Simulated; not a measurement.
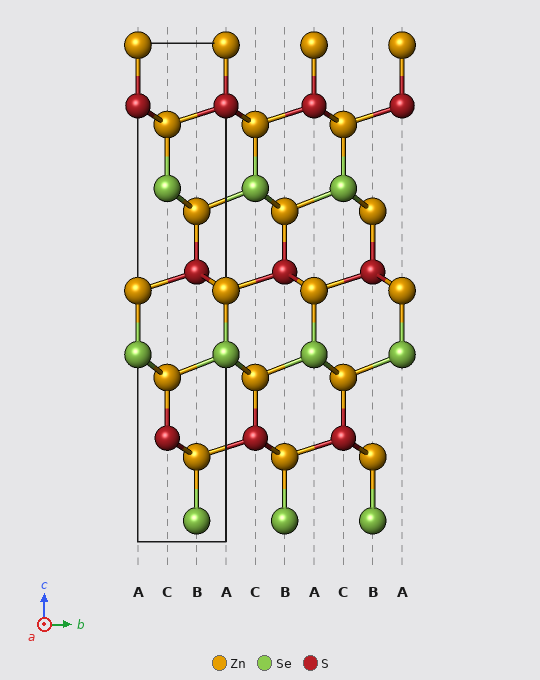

Projection along an edge of the hexagonal mesh, stacking direction c upwards. The dashed lines mark the three columns A (0, 0), B (1/3, 2/3) and C (2/3, 1/3). The sequence starts with the first layer at or above the cell's origin.

System Zn₂SeS (space group R3m, No. 160); source of the atomic positions: the end point of a relaxation with the program, DFT PBE, scalar-relativistic, plane waves, PAW.

Give the sequence of layers in one repeat, with element and column.

Answer. Se(B) – Zn(B) – S(C) – Zn(C) – Se(A) – Zn(A) – S(B) – Zn(B) – Se(C) – Zn(C) – S(A) – Zn(A) (twelve layers in 19.37 Å).

How are the S and Se layers alone stacked?

Answer. S and Se layers alone: BCABCA, the cubic close-packed type.

Which positions between or in the S and Se layers do the other atoms fill?

Answer. Zn: six tetrahedral sites in each hexagonal cell.

The PBE elastic-constant run behind this (4 atoms in its input) took 18 min of wall time on 2 threads of Intel Xeon 6975P-C (Granite Rapids), with a peak memory of 2 GiB. The host was shared, so the time is rough. The program was a development build.
